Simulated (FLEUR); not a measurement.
# Energy of AlP along an even scaling of the cell

System: AlP (F-43m, 2 atoms in the cell).
Method: Kohn-Sham DFT of a periodic cell, PBEsol, all-electron, no spin polarisation (FLEUR MaX-R8.1 (later development tree)).

The 5 runs differ only in the geometry, by an even scaling of the cell at fixed fractional positions. The structure derives from an entry of the Crystallography Open Database.

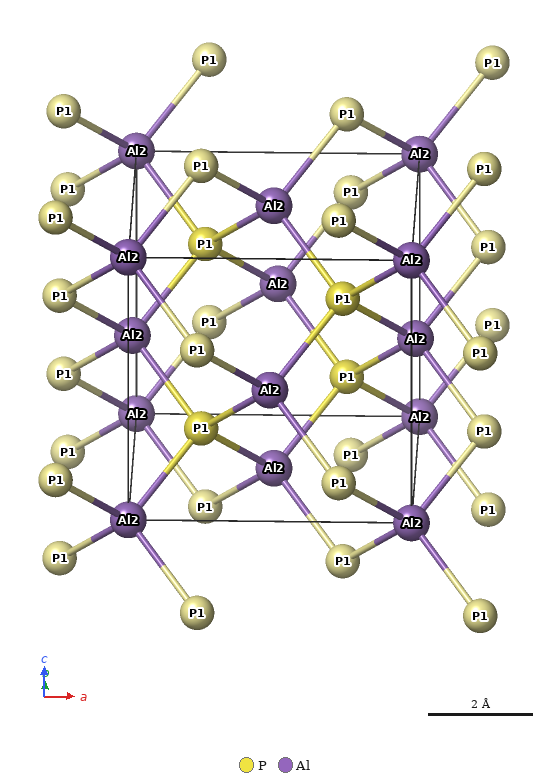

Figure 1. The structure of run 3 (ball-and-stick view of the cell 4 times as large as that of the calculation, set on its symmetry axes, seen at an oblique angle; neighbours outside the cell are drawn fainter; atoms are numbered from 1 in the order of the input).

### Input of run 3
```
<?xml version="1.0" encoding="UTF-8" standalone="no"?>
<fleurInput fleurInputVersion="0.39">
   <comment>
      AlP                                                                                                 
   </comment>
   <calculationSetup>
      <cutoffs Kmax="4.9" Gmax="15.2" GmaxXC="15.2" numbands="0"/>
      <scfLoop itmax="60" minDistance="0.00001" maxIterBroyd="15" imix="Anderson" alpha="0.05" precondParam="0.0" spinf="2.0" sdNocoIR="T"/>
      <coreElectrons ctail="T" frcor="F" kcrel="0" coretail_lmax="0"/>
      <xcFunctional name="PBEs" relativisticCorrections="F"/>
      <magnetism jspins="1"/>
      <soc l_soc="F" theta="0.0" phi="0.0" spav="F"/>
      <expertModes spex="0" secvar="F"/>
      <geometryOptimization l_f="F" forcealpha="1.0" forcemix="BFGS" epsdisp="0.00001" epsforce="0.00001"/>
      <ldaU l_linMix="F" mixParam="0.05" spinf="1.0"/>
   </calculationSetup>
   <cell>
      <bzIntegration valenceElectrons="22.0" mode="hist" fermiSmearingEnergy="0.00183747">
         <kPointListSelection listName="default-1"/>
         <!-- k-points included here -->
         <xi:include xmlns:xi="http://www.w3.org/2001/XInclude" href="kpts.xml"> </xi:include>
      </bzIntegration>
      <!-- symmetry operations included here -->
      <xi:include xmlns:xi="http://www.w3.org/2001/XInclude" href="sym.xml"> </xi:include>
      <bulkLattice scale="1.0000000000">
         <bravaisMatrix>
            <row-1>    0.0000000000000000     5.1504485525972994     5.1504485525972994</row-1>
            <row-2>    5.1504485525972994     0.0000000000000000     5.1504485525972994</row-2>
            <row-3>    5.1504485525972994     5.1504485525972994     0.0000000000000000</row-3>
         </bravaisMatrix>
      </bulkLattice>
   </cell>
   <atomSpecies>
      <species name="Phosphorous (P)" element="P" atomicNumber="15">
         <mtSphere radius="2.0" gridPoints="685" logIncrement="0.017"/>
         <atomicCutoffs lmax="8" lnonsphr="6"/>
         <electronConfig flipSpins="F">
            <coreConfig>(1s1/2) (2s1/2)</coreConfig>
            <valenceConfig>(2p1/2) (2p3/2) (3s1/2) (3p1/2) (3p3/2)</valenceConfig>
            <stateOccupation state="(3p1/2)" spinUp="0.500000" spinDown="0.500000"/>
            <stateOccupation state="(3p3/2)" spinUp="1.000000" spinDown="1.000000"/>
         </electronConfig>
         <energyParameters s="3" p="3" d="3" f="4"/>
         <lo type="SCLO" l="1" n="2" eDeriv="0"/>
         <lo type="SCLO" l="0" n="3" eDeriv="2"/>
         <lo type="SCLO" l="2" n="3" eDeriv="2"/>
         <lo type="SCLO" l="3" n="4" eDeriv="2"/>
      </species>
      <species name="Aluminum (Al)" element="Al" atomicNumber="13">
         <mtSphere radius="2.0" gridPoints="685" logIncrement="0.017"/>
         <atomicCutoffs lmax="8" lnonsphr="6"/>
         <electronConfig flipSpins="F">
            <coreConfig>(1s1/2)</coreConfig>
            <valenceConfig>(2s1/2) (2p1/2) (2p3/2) (3s1/2) (3p1/2) (3p3/2)</valenceConfig>
            <stateOccupation state="(3p1/2)" spinUp="0.166667" spinDown="0.166667"/>
            <stateOccupation state="(3p3/2)" spinUp="0.333333" spinDown="0.333333"/>
         </electronConfig>
         <energyParameters s="3" p="3" d="3" f="4"/>
         <lo type="SCLO" l="0" n="2" eDeriv="0"/>
         <lo type="SCLO" l="1" n="2" eDeriv="0"/>
         <lo type="SCLO" l="2" n="3" eDeriv="2"/>
         <lo type="SCLO" l="3" n="4" eDeriv="2"/>
      </species>
   </atomSpecies>
   <atomGroups>
      <atomGroup species="Phosphorous (P)">
         <relPos label="                   1">-1.000/4.000 -1.000/4.000 -1.000/4.000</relPos>
         <force calculate="T" relaxXYZ="TTT"/>
      </atomGroup>
      <atomGroup species="Aluminum (Al)">
         <relPos label="                   2">.0000000000 .0000000000 .0000000000</relPos>
         <force calculate="T" relaxXYZ="TTT"/>
      </atomGroup>
   </atomGroups>
   <output dos="F" band="F" slice="F">
      <checks vchk="F" cdinf="F"/>
      <bandDOS minEnergy="-.5*Htr" maxEnergy="0.5*Htr" sigma="0.015" storeEVData="T"/>
      <vacuumDOS vacdos="F" integ="F" star="F" nstars="0" locx1="0.0" locy1="0.0" locx2="0.0" locy2="0.0" nstm="0" tworkf="0.0"/>
      <unfoldingBand unfoldBand="F" supercellX="1" supercellY="1" supercellZ="1"/>
      <plotting iplot="0" polar="F">
         <plot TwoD="T" vec1="  1.0  0.0  0.0" vec2="  0.0  1.0  0.0" vec3="  0.0  0.0  1.0" zero="  0.0  0.0  0.0" file="plot"/>
      </plotting>
      <chargeDensitySlicing numkpt="0" minEigenval="0.0" maxEigenval="0.0" nnne="0" pallst="F"/>
      <specialOutput eonly="F"/>
      <moessbauerParams electricFieldGradient="T" isomerShift="T" coreHyperfine="T" valenceHyperfine="T"/>
      <magneticCircularDichroism mcd="F" energyLo="-10.0" energyUp="0.0"/>
   </output>
  <!-- We include the file relax.xml here to enable relaxations (see documentation) -->
  <xi:include xmlns:xi="http://www.w3.org/2001/XInclude" href="relax.xml"> <xi:fallback/> </xi:include>
</fleurInput>
```

Command:
```bash
inpgen -f crystal.txt -profile fastHighL; fleur_MPI
```

Run 2 has the same physical settings and fractional positions; its lattice vectors (Å) are:
```
   0.000000    2.688664    2.688664
   2.688664    0.000000    2.688664
   2.688664    2.688664    0.000000
```

### Results, with one run withheld

| run | volume per atom (Å³) | free energy per atom, from the lowest run given (meV) | gap on the mesh (eV) |
| --- | --- | --- | --- |
| 1 | 19.031 | 29.64 | 1.30 |
| 2 | 19.436 | ? | ? |
| 3 | 20.246 | 0.00 | 1.43 |
| 4 | 21.056 | 3.98 | 1.51 |
| 5 | 21.461 | 11.77 | 1.54 |

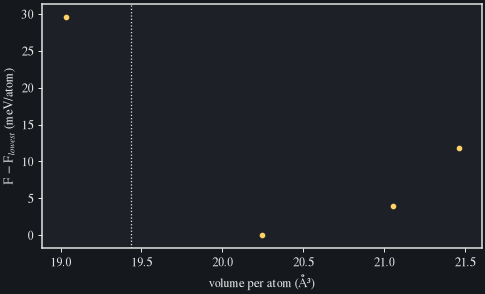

Figure 2. Free energy per atom of the runs given; the dotted line marks run 2.

Fit the runs given and predict run 2.

A quadratic polynomial in V^(−2/3) (the Birch–Murnaghan form), fitted to the 4 runs given, misses them by at most 0.01 meV per atom. With x = V^(−2/3) − 0.13389 Å⁻², it reads F = −0.55742 + 262.25 x + 6.9633e+05 x² (meV per atom). At run 2 it gives 14.36 meV per atom, and the run itself gives 14.34. The fit has its minimum at 20.455 Å³ per atom, where V d²F/dV² gives 86.7 GPa: the bulk modulus at this level, since symmetry fixes the shape and the positions. The gap on the mesh goes, without turning, from 1.30 eV in run 1 to 1.54 eV in run 5; run 2 has 1.35 eV. These are gaps of this functional on this mesh, which can miss the band edges; they aren't the measured gap.

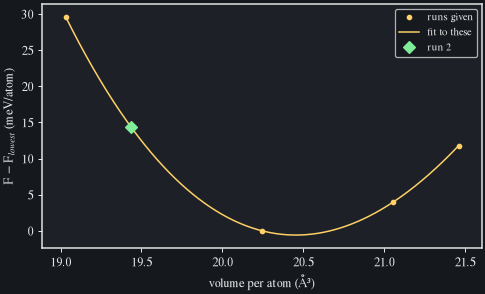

Figure 3. The fit and the withheld run.

### Output (run 2)
```
Welcome to FLEUR        (www.flapw.de)
      MaX-Release 8.1          (www.max-centre.eu)

 ========== k-point set info ==========
 Selected k-point list: default-1
 k-point list type: mesh
 8 x 8 x 8
 Number of k points: 29

 ------------Calculation Setup---------------------------
 Number of MPI-tasks      :            1
 Number of PE/node        :            1
 Number of OMP-threads    :            1
 Most efficient MPI parallelization for:
           1          29
 Additional eigenvalue parallelization possible
 Number of basis functions:          600
 Approximate size of matrices (H+S) per k-point:         0.011 GB
 --------------------------------------------------------

 Iteration:     1   Distance:       8.41363824 me/bohr^3

 Iteration:     2   Distance:       7.79700980 me/bohr^3

 Iteration:     3   Distance:       3.21273640 me/bohr^3

 Iteration:     4   Distance:       0.86000083 me/bohr^3

 Iteration:     5   Distance:       0.50302863 me/bohr^3

 Iteration:     6   Distance:       0.07718792 me/bohr^3

 Iteration:     7   Distance:       0.06632583 me/bohr^3

 Iteration:     8   Distance:       0.01230549 me/bohr^3

 Iteration:     9   Distance:       0.01059429 me/bohr^3

 Iteration:    10   Distance:       0.00188028 me/bohr^3

 Iteration:    11   Distance:       0.00026257 me/bohr^3

 Iteration:    12   Distance:       0.00015848 me/bohr^3

 Iteration:    13   Distance:       0.00001078 me/bohr^3

 Iteration:    14   Distance:       0.00000120 me/bohr^3

 ********************************************************************
 Run finished successfully
 Stop message:
   all done
 ********************************************************************
```

Time and hardware: 5 timed runs behind this (PBEsol equation of state; inputs of 2 atoms) took 68 to 88 s of wall time each (median 77 s), on one thread of Arm Neoverse V2. The hosts were shared with other jobs, which can slow a run.
